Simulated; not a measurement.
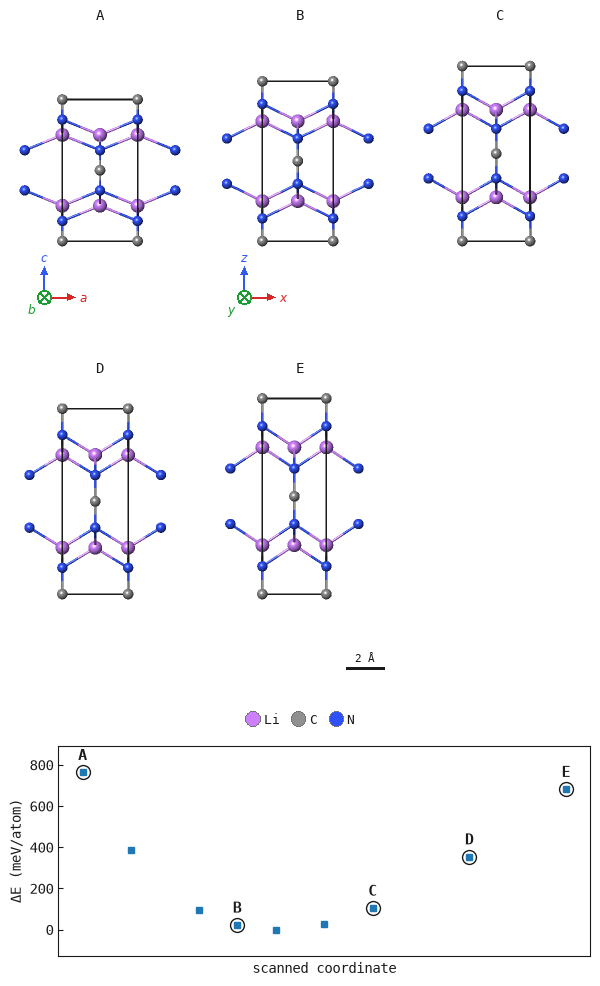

A scan of crystalline Li$_{2}$CN$_{2}$ (I4/mmm) along one coordinate. x, y and z are the Cartesian axes of the input. A ball-and-stick model of the conventional cell (2 times the calculation's cell), seen along the b axis. Lengths and directions refer to the drawn axes.

Method: DFT LDA, scalar-relativistic, plane waves, PAW. (plane-wave cutoff 420 eV; k-point mesh 10 × 10 × 10; occupations gaussian; smearing width 0.05 eV; no spin polarisation). Energies (free energies at the smearing named) are counted from the cell as listed in its source, which wasn't relaxed.

What is being scanned?

The ratio of the cell's length along z to its lengths across, counted as 1 for the reference, is changed at fixed volume (a c/a path), with the atoms kept at their fractional coordinates. In the frames the relative ratio is 0.80 (A), 0.96 (B), 1.10 (C), 1.20 (D), 1.30 (E). Of the computed points the lowest is at the relative ratio 1.00, 0 meV/atom. The unrelaxed reference is under a pressure of −3.1 GPa. The distortion keeps the space group I4/mmm. At the relative ratio 1.30 the cell of the drawing goes a 3.687 → 3.378 Å, b 3.687 → 3.378 Å, c 8.668 → 10.325 Å.

Time and hardware: 9 of the runs behind this (LDA single point; inputs of 5 atoms) needed 2.7 to 3.5 s of wall time each (median 3 s), on one thread (processor not recorded). The program was a development build.
